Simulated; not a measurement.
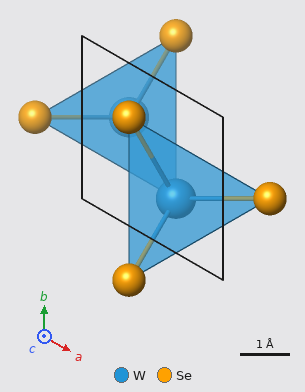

This is the input geometry for a relaxation of solid WSe$_{2}$ (a generated structure, set up in P6_3/mmc). The picture is a polyhedral view of the cell of the calculation, seen along the c axis.

Case: S → Se on all its sites, cell and atoms relaxed.

Level of theory: DFT PBE, scalar-relativistic, plane waves, PAW.

Input
```yaml
crystal:
  lattice:
    - [3.3578119192, 0.0, 0.0]
    - [-1.6789059596, 2.9079504232, 0.0]
    - [0.0, 0.0, 15.6645242757]
  atoms:
    - { symbol: W, position: [0.3333333333, 0.6666666667, 0.25] }
    - { symbol: W, position: [0.6666666667, 0.3333333333, 0.75] }
    - { symbol: Se, position: [0.3333333333, 0.6666666667, 0.644354158] }
    - { symbol: Se, position: [0.6666666667, 0.3333333333, 0.144354158] }
    - { symbol: Se, position: [0.3333333333, 0.6666666667, 0.855645842] }
    - { symbol: Se, position: [0.6666666667, 0.3333333333, 0.355645842] }
basis:
  ecutwfc: 420
kpoints:
  mp_grid: { grid: [12, 12, 2] }
hamiltonian:
  xc: pbe
scf:
  occupations: { method: gaussian, width: 0.02 }
output:
  forces: true
  stress: true
  eigenvalues: true
relax:
  adjacent_minimum: "off"
  f_tol: 0.01
  max_steps: 60
  cell: { stress_tol: 0.1 }
```

Command:
```bash
dft run input.yaml --threads 1 --pin off --max-ram 2560MiB --backend cpu --events-out ev --progress --plain --runs-dir out
```

What does the optimiser find from here?

The largest moves relative to the cell, 0.029 Å, are those of Se3, Se4, Se5 and Se6. Se4 goes along −c. W stays in place. The volume changes by −2.5 %, with a = b 3.358 → 3.321 Å (−1.1 %), c 15.665 → 15.617 Å (−0.3 %). The space group stays P6_3/mmc (No. 194). After 2 accepted moves (4 points after the start) the energy has fallen by 24.4 meV per cell of the calculation. Largest force component: 0.17 eV/Å at the start, 0.0044 eV/Å at the end. Pressure: −0.64 GPa at the start and −0.03 GPa at the end. The line search rejected the trial step at point 1 of the run, counted from 0. At 1 point the geometry stayed and the basis and grid were re-selected for the new cell (energy shift of 0.5 meV per cell of the calculation at most each time). The run took 3.8 min on 1 thread of AMD EPYC (Zen 3), with other jobs on the host, peak memory 0.59 GiB.

After the run, drawn alike:

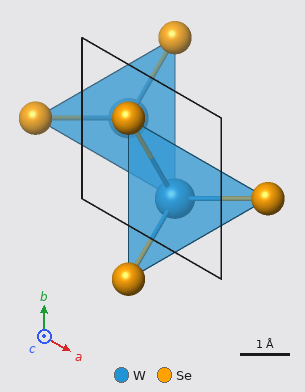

Limits of the set-up: without a dispersion correction the spacing of layers or molecules that only dispersion holds together is unreliable.
